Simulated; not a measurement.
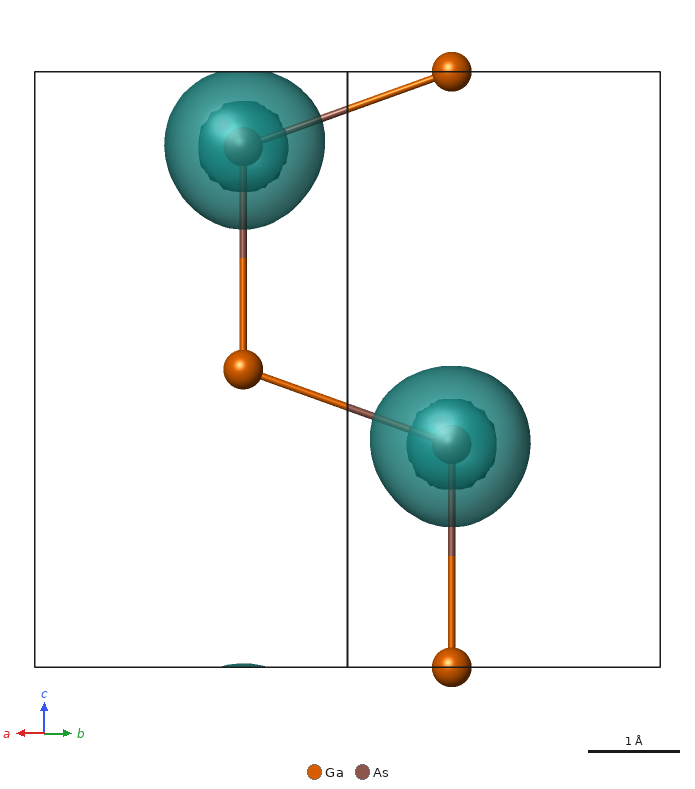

GaAs. Density of the Kohn–Sham states from −12.8 to −10.2 eV about the valence-band maximum (a separate group of bands), scaled to one electron a cell: teal surface at 0.05 1/Å³, in the conventional cell seen along [110].

Space group P6_3mc; the calculation finds a residual pressure of about 3 GPa at this fixed cell. This isn't the usual form at ambient conditions. The cell comes from a database of computed structures, not from a measurement.

The calculation used DFT PBE, scalar-relativistic, plane waves, PAW.

Core electrons are frozen (PAW), so the fields are smoothed inside the atomic spheres.

The calculation's input:

```
crystal:
  lattice:
    - [3.9935904432, 0.0, 0.0]
    - [-1.9967952216, 3.4585507761, 0.0]
    - [0.0, 0.0, 6.58610919]
  atoms:
    - { symbol: Ga, position: [0.33333333, 0.66666667, 0.9999841] }
    - { symbol: Ga, position: [0.66666667, 0.33333333, 0.4999841] }
    - { symbol: As, position: [0.33333333, 0.66666667, 0.3740159] }
    - { symbol: As, position: [0.66666667, 0.33333333, 0.8740159] }
basis:
  ecutwfc: 420
  fft_grid_basis: typed
kpoints:
  mp_grid: { grid: [12, 12, 6] }
hamiltonian:
  xc: pbe
scf:
  occupations: { method: gaussian, width: 0.05 }
  n_extra_bands: 6
output:
  forces: true
  stress: false
  eigenvalues: true
  bader: false
  write_density: false
  volumetric_format: npy
  band_densities:
    - { e_range: [-0.84, -0.23] }
    - { e_range: [0.22, 0.83] }
    - { e_range: [-7.15, -4.83] }
    - { e_range: [-4.83, -2.53] }
    - { e_range: [-7.16, -0.21] }
    - { e_range: [-13.05, -10.45] }
    - { e_range: [-15.25, -14.99] }
  dos:
    e_range: [-30, 8]
    de: 0.02
    method: { smearing: { sigma: 0.03, scheme: gaussian } }
    projected: { site_lists: { As: [As], Ga: [Ga] } }
checkpoint:
  read: start.run
  write: ck
  compress: false
  write_wavefunctions: false
  write_every: 100000
```

Command:

```sh
dft run input.yaml --threads 1 --pin off --max-ram 2560MiB --backend cpu --events-out ev --progress --plain --runs-dir out
```

The picture shows the conventional cell (a = 3.99 Å, b = 3.99 Å, c = 6.59 Å, α = 90.00°, β = 90.00°, γ = 120.00°).

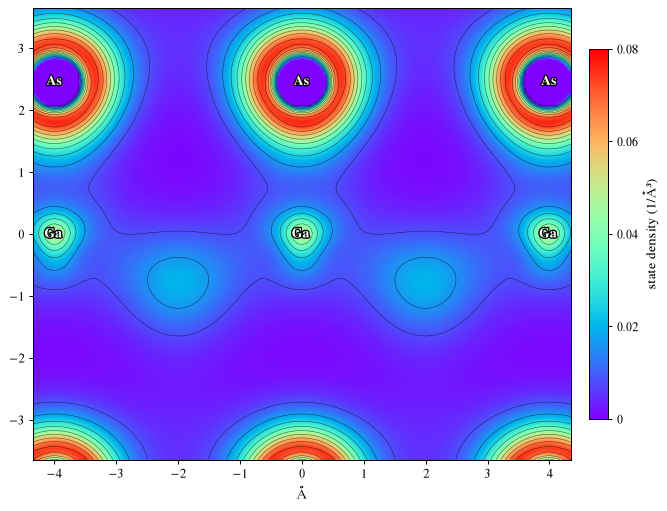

Also shown: a map on the (010) plane of the conventional cell.

Q: Which atoms and orbitals make up these states?

A: Projected on a minimal set of atomic orbitals (Löwdin), they are As 4s (60 %), Ga 4p (20 %) and Ga 4s (15 %).
In space (atomic cells sized by Bader volumes) the density divides as As about 80 % and Ga about 20 %.
The group holds 4 electrons when full, in the cell of the calculation (4 atoms).

Timing: of two timed runs behind this (inputs of 4 atoms), the shorter took 20 s of wall time and the longer 61 s, on one thread of Arm Neoverse V1. The hosts were shared with other jobs. The program was a development build.
